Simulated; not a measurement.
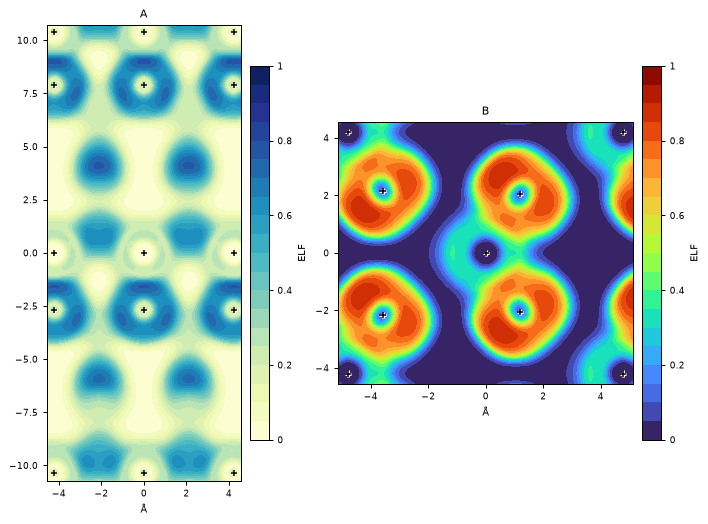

The ELF of 2 systems, each on a plane through atoms (crosses mark nuclei in the plane).

Level of theory: DFT PBE, scalar-relativistic, plane waves, PAW.

System 1: GeSe₂, the (110) plane of the conventional cell. Space group I-42d; a structure from a database of computed crystals, not necessarily the ambient phase; computed pressure about 2 GPa in this cell.

```
Ge Se
1.0
     5.93663    0.00000    0.00000
     0.00000    5.93663    0.00000
     0.00000    0.00000    9.57131
Ge Se
4 8
Cartesian
  0.0000 2.9683 2.3928
  2.9683 0.0000 7.1785
  0.0000 0.0000 0.0000
  2.9683 2.9683 4.7857
  1.4842 1.5556 3.5892
  4.4525 4.5239 8.3749
  4.5239 1.4842 1.1964
  1.5556 4.4525 5.9821
  1.4127 4.4525 1.1964
  4.3810 1.4842 5.9821
  1.4842 1.4127 8.3749
  4.4525 4.3810 3.5892
```

System 2: InGaAs₂, the (010) plane of the conventional cell. Space group R3m; a structure from a database of computed crystals, not necessarily the ambient phase.

```
In Ga As
1.0
     4.22051    0.00000    0.00000
    -2.11026    3.65507    0.00000
     0.00000    0.00000   20.74078
In Ga As
3 3 6
Direct
  0.33333 0.66667 0.29117
  0.00000 0.00000 0.62450
  0.66667 0.33333 0.95784
  0.00000 0.00000 0.12485
  0.66667 0.33333 0.45819
  0.33333 0.66667 0.79152
  0.00000 0.00000 0.00513
  0.66667 0.33333 0.33847
  0.33333 0.66667 0.67180
  0.33333 0.66667 0.16218
  0.00000 0.00000 0.49551
  0.66667 0.33333 0.82885
```

### Match each panel to its system.

Panel A is system 2, InGaAs₂: the plane holds In, Ga and As. Ga–As (2.48 Å): the ELF peaks at about 0.75 between the atoms. Panel B is system 1, GeSe₂: the plane holds Ge and Se. Ge–Se (2.37 Å): the ELF is about 0.75 at the midpoint.

Of two timed runs behind this (PBE single point; inputs of 4 to 6 atoms), the shorter took 16 s of wall time and the longer 56 s, on 2 threads of Arm Neoverse V2. Launch command: `dft run input.yaml --threads 2 --pin off --max-ram 5120MiB --backend cpu --events-out ev --progress --plain --runs-dir out`. The hosts were shared with other jobs. The program was a development build.
